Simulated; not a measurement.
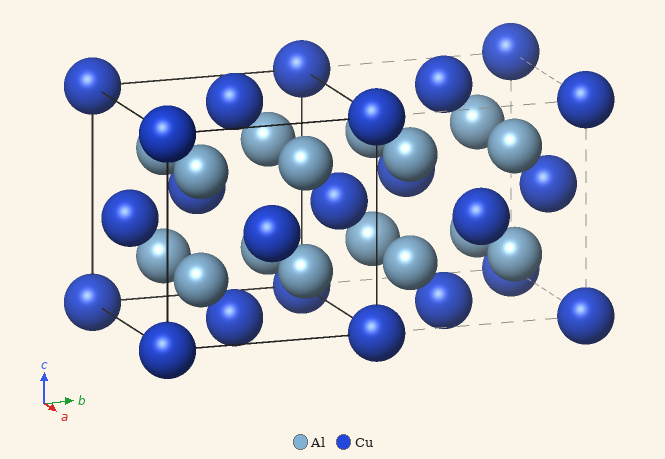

An orthographic spheres-only view of the structure, slightly off an axis. The drawing covers 1×2×1 cells, and the solid lines enclose one conventional unit cell.

Al$_{2}$Cu, space group Fm-3m (No. 225), a = 5.78 Å, b = 5.78 Å, c = 5.78 Å, α = 90.00°, β = 90.00°, γ = 90.00°.

Calculation details: unnamed code, DFT HSE06, scalar-relativistic, plane waves, PAW; a cutoff energy of 420 eV, k-points about 0.22 Å⁻¹ apart, Gaussian smearing of 0.1 eV, no spin polarisation.

How large a gap does the method give, if there is one?

Answer. No gap: in this calculation bands cross the Fermi level.

State the hydrostatic pressure.

Answer. The computed pressure is -1.1 GPa (stretched: it would shrink).

It goes back to a structure listed in the Materials Project. Earlier steps of the study may have refined or changed the cell and positions. The program was used for an electronic-structure calculation on it.

Timing: the HSE06 single point behind this (3 atoms in its input) needed 7.2 min (wall time) on 2 threads of AMD EPYC 9R45 (Zen 5), with a peak memory of 4.4 GiB. The host was shared, and the program was a development build.
